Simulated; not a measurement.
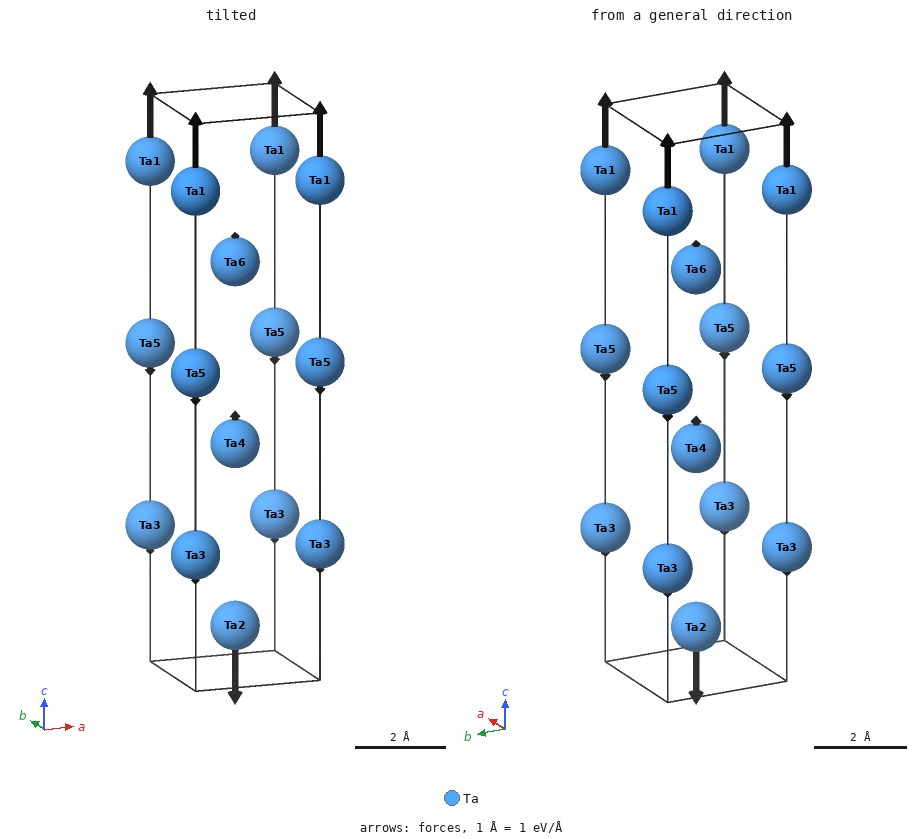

Spheres-only drawing of the structure, looking slightly off an axis and from a general direction. The simulation cell is outlined; an atom on or near a face, edge or corner is repeated at each equivalent position. The arrows are the computed forces on the atoms.

System: Ta. Computational set-up: DFT PBEsol, scalar-relativistic, plane waves, PAW, E_cut = 420 eV, the zone sampled with 20×20×5 points, Gaussian smearing of 0.15 eV, no spin polarisation.

Question: Judging by the arrows, is the geometry relaxed?

Answer: No. The atoms still feel forces of up to about 1.3 eV/Å, far above a usual threshold of 0.01 to 0.03 eV/Å.

Question: Where does the largest force act?

Answer: Ta1 and Ta2, about 1.3 eV/Å.

Starting structure: a structure as deposited in the Crystallography Open Database. The crystal was then opened or pressed together across a cut. It went into a calculation with the program.

Timing: the PBEsol single point behind this (6 atoms in its input) took 8.8 s of wall time on 2 threads of AMD EPYC 9R45 (Zen 5), with a peak memory of 0.93 GiB. The host was shared with other jobs. The program was a development build.
